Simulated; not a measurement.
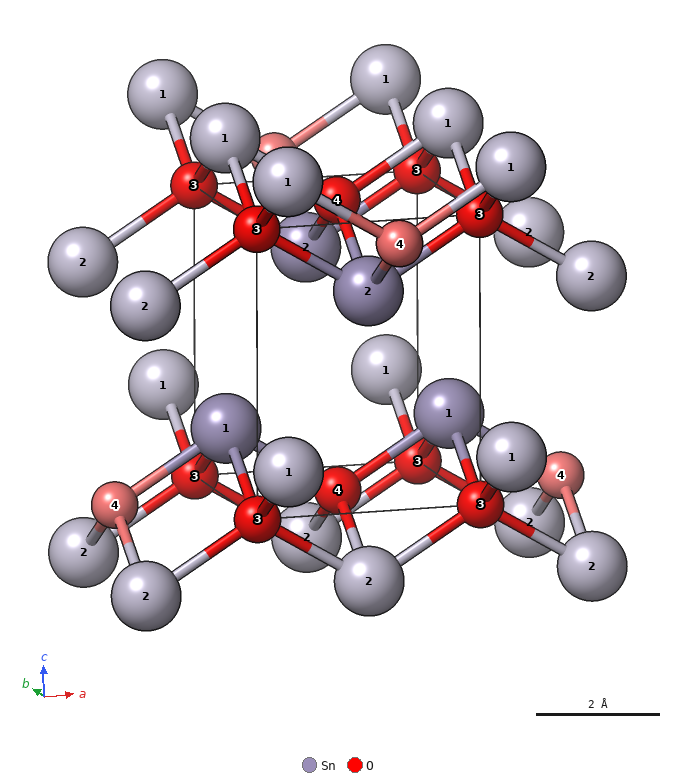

**Figure 1.** The structure (ball-and-stick view of the cell of the calculation, seen slightly off an axis; neighbours outside the cell are drawn fainter; atoms are numbered from 1 in the order of the input). Near neighbours in the crystal (not all of them lie inside the picture): Sn has 4 O at 2.21 to 2.23 Å; O has 4 Sn at 2.21 to 2.23 Å.

**Band-structure calculation, with input and output: SnO**

SnO (C2/m, 4 atoms in the cell), computed with DFT, PBEsol, all-electron LAPW, scalar-relativistic, no spin polarisation.

The structure derives from an entry of the Crystallography Open Database. It belongs to a series of runs on one base structure; here: equal xy, yz and zx shear strains of +1 %. Figures and captions count atoms from 1; the log counts them from 0 in places.

### Output
```
LAPW: plane waves up to 9.570 Å⁻¹, error target 1.0e-3 eV per atom; small_component_spin mean_spin; O in spheres of 0.981 Å, 8 of its electrons in bands, Dirac shells []; Sn in spheres of 1.233 Å, 32 of its electrons in bands, Dirac shells [] (how accurate: hamiltonian.pseudopotentials.lapw.basis_error, Limitations)
Engine: dft, aarch64-unknown-linux-gnu
Pseudopotentials: kind: all_electron
Pseudopotential: Sn, LAPW, valence charge 32, lapw/all_electron/scalar/gaussian/Sn, Koelling and Harmon's equation, gaussian nucleus
Pseudopotential: O, LAPW, valence charge 8, lapw/all_electron/scalar/gaussian/O, Koelling and Harmon's equation, gaussian nucleus
Functional definition: PBEsol
  exchange = pbesol_x
  correlation = pbesol_c
Crystal: 4 atoms, lattice volume = 69.900 Å³
Basis set: ecut = 348.9133999442111 eV, 1021 PW (Γ), exchange–correlation at level 2
Bands: 48, of which v1, the nominal top of the filled ones, is band 40 counted from 1 (39 counted from 0)
Symmetry: 4 space group operations
Space group: C2/m (ITA 12), of the structure as read, at distance tolerance 4.1e-5 Å
k-points: 114 of 384
Non-local potential: Sn, projectors of the file, none
Non-local potential: O, projectors of the file, none
Initial density: superposition of atomic densities (chi_scale 0.1, normalization cell, long waves kept (reshape's long-wave potential 0.24 eV rms))
Initial wavefunctions: plane waves of lowest kinetic energy (no species holds an atomic orbital)
Functional: x = pbesol(κ = 0.804, μ = 0.12345679012345678), c = pbesol(β = 0.046)
iter 1 solved again at ethr=8.84e-3 eV; its pass at ethr=1.00e-1 eV (dr2=7.07e0 eV) is discarded
SCF iter   1: F=—  HF=-340117.226726 eV  |F-HF|=—  |Δ(HF+E_count)|=         —  Δρ=8.52e-2  dr2=7.07e0  ethr=8.84e-3  ⟨swp⟩=2.0  Hψ=32011  notcnv=0
preconditioner: auto → Resta (q_TF=auto, 2.790 Å⁻¹)  ε∞=2.9  [insulator: Δε(μ)=0.971 eV  Ē_g=20.390 eV  σ=0.010 eV  W_gap=1.00  n_scr=28 (ndim 8)  ℏωp=28.1 eV  f_vac=0.078  D(μ)=0.00/eV (n_scr^D=0)  ε∞_Penn≈2.9]
iter 2 solved again at ethr=5.71e-4 eV; its pass at ethr=8.84e-3 eV (dr2=4.57e-1 eV) is discarded
SCF iter   2: F=—  HF=-340114.503940 eV  |F-HF|=—  |Δ(HF+E_count)|=    2.72e0  Δρ=2.35e-2  dr2=4.57e-1  ethr=5.71e-4  ⟨swp⟩=2.0  Hψ=28209  notcnv=0
preconditioner: auto → LDOS  [insulator: Δε(μ)=0.041 eV  Ē_g=19.976 eV  σ=0.010 eV  W_gap=0.53  n_scr=28 (ndim 8)  ℏωp=28.1 eV  f_vac=0.109  D(μ)=0.66/eV (n_scr^D=2)  ε∞_Penn≈3.0  β→1.0]
SCF iter   3: F=—  HF=-340113.825836 eV  |F-HF|=—  |Δ(HF+E_count)|=   6.78e-1  Δρ=9.58e-3  dr2=8.82e-2  ethr=5.71e-4  ⟨swp⟩=3.0  Hψ=17909  notcnv=0
SCF iter   4: F=—  HF=-340113.826420 eV  |F-HF|=—  |Δ(HF+E_count)|=         —  Δρ=2.92e-3  dr2=1.97e-2  ethr=1.10e-4  ⟨swp⟩=3.0  Hψ=17227  notcnv=0
the basis was enlarged: its passes take 568.9 KiB over the memory plan, 1 of 1 planned eigensolver slots
SCF iter   5: F=—  HF=-340113.818808 eV  |F-HF|=—  |Δ(HF+E_count)|=   7.61e-3  Δρ=9.46e-4  dr2=1.10e-3  ethr=2.46e-5  ⟨swp⟩=2.8  Hψ=16585  notcnv=0
SCF iter   6: F=—  HF=-340113.818764 eV  |F-HF|=—  |Δ(HF+E_count)|=   4.43e-5  Δρ=4.87e-4  dr2=2.88e-4  ethr=1.38e-6  ⟨swp⟩=3.0  Hψ=16868  notcnv=0
SCF iter   7: F=—  HF=-340113.818677 eV  |F-HF|=—  |Δ(HF+E_count)|=   8.67e-5  Δρ=2.03e-4  dr2=5.08e-5  ethr=3.60e-7  ⟨swp⟩=2.0  Hψ=15506  notcnv=0
SCF iter   8: F=—  HF=-340113.818662 eV  |F-HF|=—  |Δ(HF+E_count)|=   1.48e-5  Δρ=2.51e-5  dr2=7.39e-7  ethr=6.35e-8  ⟨swp⟩=2.0  Hψ=15506  notcnv=0
SCF iter   9: F=-340113.818662 eV  HF=-340113.818662 eV  |F-HF|=1.46e-9  |Δ(HF+E_count)|=   3.25e-7  Δρ=2.78e-6  dr2=6.39e-9  ethr=9.24e-10  ⟨swp⟩=2.3  Hψ=15556  notcnv=0
SCF 1 converged in 9 iterations: F = -340113.818662 eV  dr2 = 6.39e-9
NSCF: frozen V_eff on 41 k-points
SCF converged after 9 iterations
Free energy (F): -340113.818662 eV
Harris-Foulkes:  -340113.818662 eV  (|F-HF|=1.46e-9)
Internal energy: -340113.818463 eV  (E = F + TS)
E sigma→0 (E₀):  -340113.818562 eV
Entropy (-TS):   -0.000199 eV (-0.050 meV/atom)
Fermi energy:    12.183215 eV
--- Per-component energies (eV) ---
  E_band       = -12535.467789
  E_kinetic    = 357457.069998
  E_xc         = -9296.898943
  E_electrostatic = -688273.989519  (all electrons and nuclei)
  E_smearing   = -0.000199  (= −TS)
  E_closure    = 0.000000  (closes the sum)
  E_atoms      = -340089.634806  (free atoms, spherical and without spin; not in F)
  Σ components = -340113.818662   (vs F -340113.818662, Δ=0.00e0)
  Basis errors (estimates in eV, not in F): energy 4.4e-4 per atom: plane waves 4.0e-4 (2.4e-4 summed), levels above the bands 0.0e0, relativity 4.7e-8, radial functions 4.7e-5, core shells 3.3e-8; eigenvalues (radial functions only) 6.0e-6; not estimated: angular momenta, meshes, grids; target (lapw.basis_error) 1.0e-3; muffin-tin radii O 0.981 Å, Sn 1.233 Å
--- Forces (eV/Å), atoms counted from 1 ---
  atom   1  Sn    -0.05590635    -0.05590635     0.06614030
  atom   2  Sn     0.05590635     0.05590635    -0.06614030
  atom   3  O     -0.03532105     0.03532105    -0.00000000
  atom   4  O      0.03532105    -0.03532105     0.00000000
  max |Σ_I F_I| component: 6.94e-18 eV/Å
--- Stress (GPa, compression-positive) ---
        0.074416      -0.822922      -0.523392
       -0.822922       0.074416      -0.523392
       -0.523392      -0.523392      -0.343317
  P = ⅓ Tr σ = -0.0648 GPa (-0.648 kbar)
--- Band table (eV; the first three rows and the last of 114) ---
  k-point 0: bands = ["-492.5326", "-492.5326", "-456.3478", "-456.3478", "-456.3431", "-456.3431", "-456.3280", "-456.3280", "-456.3277", "-456.3277", "-456.3235", "-456.3235", "-117.0648", "-117.0647", "-72.9216", "-72.9210", "-72.9190", "-72.9186", "-72.8781", "-72.8772", "-9.7768", "-9.3370", "-9.3305", "-9.3302", "-9.2823", "-9.2763", "-9.2257", "-9.2235", "-9.2018", "-9.2007", "-8.0220", "-5.2924", "4.4471", "5.4239", "5.8422", "5.8596", "8.6762", "8.9276", "9.0636", "12.1796", "14.2549", "16.4753", "16.7925", "16.8552", "17.8143", "17.8544", "18.8604", "19.2328"]
  k-point 1: bands = ["-492.5326", "-492.5326", "-456.3478", "-456.3478", "-456.3431", "-456.3431", "-456.3280", "-456.3280", "-456.3277", "-456.3277", "-456.3235", "-456.3235", "-117.0648", "-117.0647", "-72.9215", "-72.9210", "-72.9190", "-72.9186", "-72.8780", "-72.8772", "-9.7725", "-9.3350", "-9.3298", "-9.3243", "-9.2791", "-9.2727", "-9.2290", "-9.2269", "-9.2088", "-9.2082", "-8.0122", "-5.2925", "3.7750", "5.8696", "5.8885", "6.3795", "8.6585", "8.9241", "9.0596", "11.9317", "13.9377", "16.0485", "16.1025", "16.5666", "18.7123", "18.7267", "18.8296", "19.4493"]
  k-point 2: bands = ["-492.5326", "-492.5326", "-456.3478", "-456.3478", "-456.3431", "-456.3431", "-456.3280", "-456.3280", "-456.3277", "-456.3277", "-456.3235", "-456.3235", "-117.0648", "-117.0648", "-72.9215", "-72.9211", "-72.9190", "-72.9186", "-72.8779", "-72.8774", "-9.7637", "-9.3437", "-9.3134", "-9.3090", "-9.2709", "-9.2630", "-9.2375", "-9.2362", "-9.2265", "-9.2256", "-7.9925", "-5.2929", "3.1313", "5.9270", "5.9479", "7.8447", "8.6236", "8.9160", "9.0506", "10.9990", "13.7577", "15.3087", "15.3729", "16.1346", "19.4277", "19.7532", "19.8540", "19.9921"]
  k-point 113: bands = ["-492.5326", "-492.5326", "-456.3478", "-456.3478", "-456.3431", "-456.3431", "-456.3280", "-456.3280", "-456.3277", "-456.3277", "-456.3235", "-456.3235", "-117.0648", "-117.0648", "-72.9217", "-72.9213", "-72.9192", "-72.9189", "-72.8776", "-72.8776", "-9.6990", "-9.6915", "-9.2932", "-9.2923", "-9.2651", "-9.2634", "-9.2378", "-9.2361", "-9.1984", "-9.1984", "-6.2163", "-6.1844", "3.0855", "3.1456", "6.4956", "6.5444", "9.3875", "9.5078", "9.6192", "9.7106", "14.4600", "14.4816", "16.1457", "16.1794", "17.7216", "17.7621", "22.1918", "22.2378"]
```

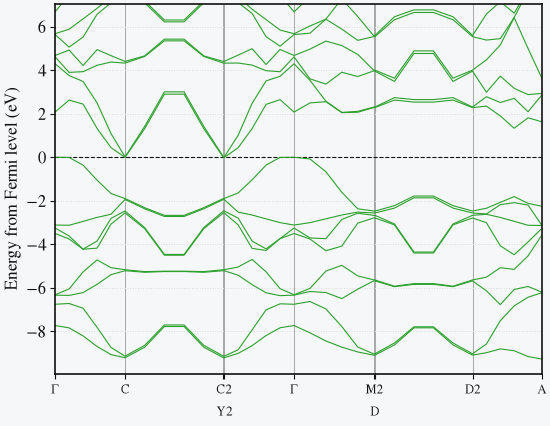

**Figure 2.** Band structure along Γ–C–C2–Y2–Γ–M2–D–D2–A, with energies from the Fermi level.

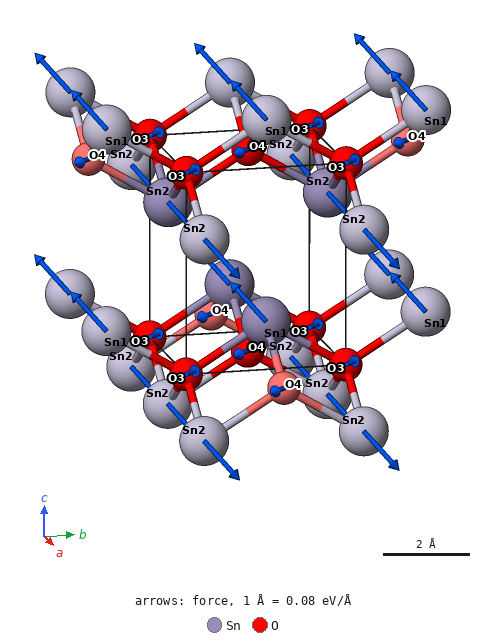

**Figure 3.** Forces on the atoms as blue arrows (ball-and-stick view of the cell of the calculation, seen slightly off an axis; neighbours outside the cell are drawn fainter; atoms are numbered from 1 in the order of the input). The largest act on Sn1, Sn2 (0.10 eV/Å); O3, O4 (0.05 eV/Å). The geometry is not a stationary point of this energy.

This output came from the following input.

### The input
```yaml
crystal:
  lattice:
    - [3.802, 0.01901, 0.01901]
    - [0.01901, 3.802, 0.01901]
    - [0.02418, 0.02418, 4.836]
  atoms:
    - { symbol: Sn, position: [0.0, 0.5, 0.2385] }
    - { symbol: Sn, position: [0.5, 0.0, 0.7615] }
    - { symbol: O, position: [0.0, 0.0, 0.0] }
    - { symbol: O, position: [0.5, 0.5, 0.0] }
kpoints:
  mp_grid: { grid: [8, 8, 6] }
  band_path:
    path:
      - [0.0, 0.0, 0.0]
      - [0.4950862661, -0.4950862661, 0.0]
      - [-0.4950862661, -0.5049137339, 0.0]
      - [-0.5, -0.5, 0.0]
      - [0.0, 0.0, 0.0]
      - [-0.5, -0.5, -0.5]
      - [-0.4912231526, -0.5087768474, -0.5]
      - [0.4912231526, -0.4912231526, -0.5]
      - [0.0, 0.0, -0.5]
    npoints: 5
scf:
  occupations: { method: fermi_dirac, width: 0.01 }
hamiltonian:
  xc: pbesol
  pseudopotentials: { kind: all_electron, lapw: { basis_error: 0.001 } }
output:
  forces: true
  stress: true
  eigenvalues: true
```

Run as:
```bash
dft run input.yaml --threads 1 --pin off --max-ram 6144MiB --backend cpu --events-out ev --progress --plain --runs-dir out
```

### Summary

```csv
quantity,value
outcome,converged
space group (tolerance 0.01 Å),C2/m (12)
electrons in bands,80
free energy,−340113.8187 eV
Fermi energy,12.183 eV
pressure,−0.06 GPa
largest force (length of the vector),0.103 eV/Å
hardware,"1 thread of Arm Neoverse V2, 24 GiB of memory available, shared host"
wall time,1.9 min
peak memory,1 GiB
```
